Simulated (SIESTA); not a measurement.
**Energy of MnO₂ along an even scaling of the cell**

System: MnO₂ (R-3m, 3 atoms in the cell).
Method: Kohn-Sham DFT of a periodic cell, PBEsol, PseudoDojo 0.4 standard, converted to PSML, spin-polarised (SIESTA 5.4.2).

The 7 runs differ only in the geometry, by an even scaling of the cell at fixed fractional positions. The structure derives from a Materials Project entry.

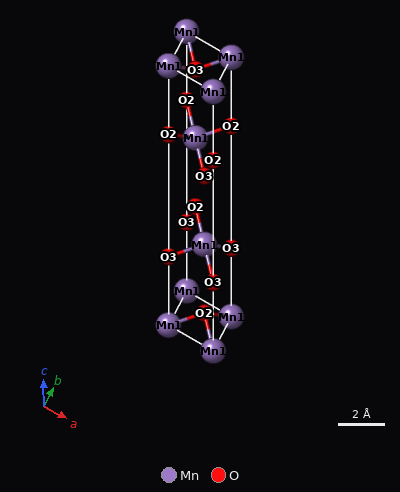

Figure 1. The structure of run 4 (ball-and-stick view of the cell 3 times as large as that of the calculation, set on its symmetry axes, seen at an oblique angle; atoms are numbered from 1 in the order of the input). An atom can appear more than once, as a periodic image.

**Input of run 4**
```
SystemName                      MnO2
SystemLabel                     MnO2
NumberOfSpecies                 2
NumberOfAtoms                   3
%block ChemicalSpeciesLabel
  1  25 Mn
  2   8 O
%endblock ChemicalSpeciesLabel

LatticeConstant                 1.0 Ang
%block LatticeVectors
     1.4284348394     0.8247072390     4.5839315268
    -1.4284348394     0.8247072390     4.5839315268
     0.0000000000    -1.6494144781     4.5839315268
%endblock LatticeVectors
AtomicCoordinatesFormat         Fractional
%block AtomicCoordinatesAndAtomicSpecies
     0.0000000000     0.0000000000     0.0000000000  1  Mn
     0.7356355100     0.7356355100     0.7356355100  2  O
     0.2643644900     0.2643644900     0.2643644900  2  O
%endblock AtomicCoordinatesAndAtomicSpecies

%block kgrid.MonkhorstPack
   11   0   0  0.0
    0  11   0  0.0
    0   0  11  0.0
%endblock kgrid.MonkhorstPack
XC.Functional                   GGA
XC.Authors                      PBEsol
PAO.BasisSize                   DZP
PAO.EnergyShift                 0.003 Ry
Mesh.Cutoff                     800 Ry
Spin                            polarized
%block DM.InitSpin
    1   4.000
    2   0.000
    3   0.000
%endblock DM.InitSpin
OccupationFunction              FD
ElectronicTemperature           0.05 eV
MaxSCFIterations                200
SCF.MustConverge                false
SCF.Mixer.Method                Pulay
SCF.Mixer.Weight                0.1
SCF.Mixer.History               10
SCF.DM.Tolerance                5.0e-05
SCF.H.Tolerance                 1.0e-03 eV
WriteForces                     true
Charge.Mulliken                 end
%block PAO.Basis
  Mn 5
  n=3 0 2
    2.738 0.000
  n=4 0 2
    7.595 0.000
  n=3 1 2
    3.070 0.000
  n=4 1 1
    7.595
  n=3 2 2
    5.098 0.000
%endblock PAO.Basis
```

Command:
```bash
siesta MnO2.fdf > MnO2.out 2>&1
```

Lattice vectors (Å) and fractional positions of run 4:
```
   1.428435    0.824707    4.583932
  -1.428435    0.824707    4.583932
   0.000000   -1.649414    4.583932
Mn  0.000000  0.000000  0.000000
O   0.735636  0.735636  0.735636
O   0.264364  0.264364  0.264364
```

Run 3 differs from it as follows:
```diff
-     1.4284348394     0.8247072390     4.5839315268
-    -1.4284348394     0.8247072390     4.5839315268
-     0.0000000000    -1.6494144781     4.5839315268
+     1.4188477395     0.8191721243     4.5531659587
+    -1.4188477395     0.8191721243     4.5531659587
+     0.0000000000    -1.6383442487     4.5531659587
```

**Results, with one run withheld**

| run | volume per atom (Å³) | free energy per atom, from the lowest run given (meV) | pressure (GPa) | gap on the mesh (eV) |
| --- | --- | --- | --- | --- |
| 1 | 10.152 | 31.70 | 15.56 | 0.48 |
| 2 | 10.368 | 14.45 | 10.16 | 0.57 |
| 3 | 10.584 | ? | ? | ? |
| 4 | 10.800 | 0.00 | 0.82 | 0.72 |
| 5 | 11.016 | 1.65 | −3.18 | 0.80 |
| 6 | 11.232 | 8.34 | −6.67 | 0.87 |
| 7 | 11.448 | 19.47 | −9.81 | 0.93 |

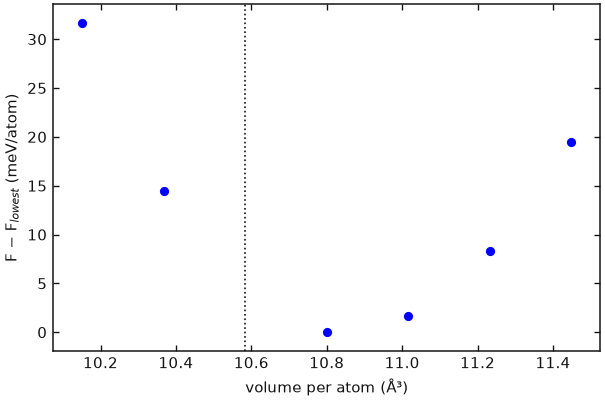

Figure 2. Free energy per atom of the runs given; the dotted line marks run 3.

What should run 3 give?

A cubic polynomial in V^(−2/3) (the Birch–Murnaghan form), fitted to the 6 runs given, misses them by at most 0.05 meV per atom. With x = V^(−2/3) − 0.20442 Å⁻², it reads F = −0.026664 + 225.44 x + 3.7504e+05 x² + 3.6321e+05 x³ (meV per atom). At run 3 it gives 4.09 meV per atom, and the run itself gives 4.07. The slope of the fit gives a pressure −dF/dV of 5.24 GPa there, and the run prints 5.30 GPa. The two needn't agree exactly: the fit is approximate, and the printed stress carries an error of its own. The fit has its minimum at 10.844 Å³ per atom, where V d²F/dV² gives 205 GPa. Cell shape and fractional positions are held, so this is the stiffness under even scaling; the relaxed bulk modulus wasn't computed and can be far lower in a crystal of layers, chains or molecules like this one. The gap on the mesh goes, without turning, from 0.48 eV in run 1 to 0.93 eV in run 7; run 3 has 0.65 eV. These are gaps of this functional on this mesh, which can miss the band edges; they aren't the measured gap.

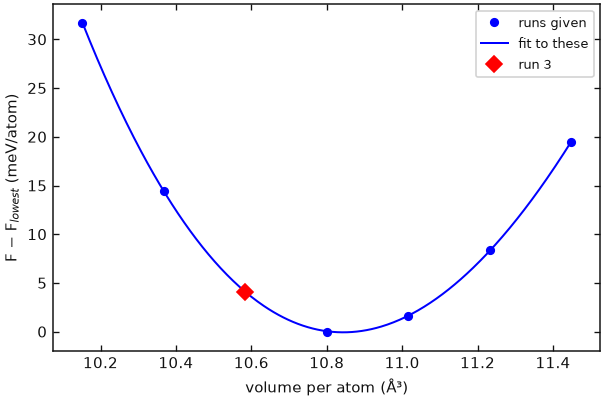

Figure 3. The fit and the withheld run.

**Some lines of the output (run 3)**
```
[...]
outcell: Cell volume (Ang**3)        :     31.7523
stepf: Fermi-Dirac step function
siesta: Etot    =     -3838.379874
siesta: FreeEng =     -3838.379874
        iscf     Eharris(eV)        E_KS(eV)     FreeEng(eV)     dDmax    Ef(eV) dHmax(eV)
siesta: E_KS(eV) =            -3856.9962
siesta: E_KS - E_eggbox =     -3856.9962
siesta: Etot    =     -3856.996180
siesta: FreeEng =     -3856.996211
siesta:         Fermi =      -6.208299
siesta: Cell volume =         31.752337 Ang**3
    Orbital volume contribution        =           1.513925 eV
```

Notes: Points of doubt noted for this run: mulliken charges mean little with such far-reaching orbitals. Semilocal DFT without U tends to delocalise the d electrons of such compounds and to underestimate the gap. With a small basis of atomic orbitals these values can differ much from converged plane-wave results.

Cost: 7 timed runs behind this (PBEsol single point; inputs of 3 atoms) took 3.7 to 4.7 min of wall time each (median 4.1 min), on one thread of Arm Neoverse V1. The hosts were shared with other jobs.
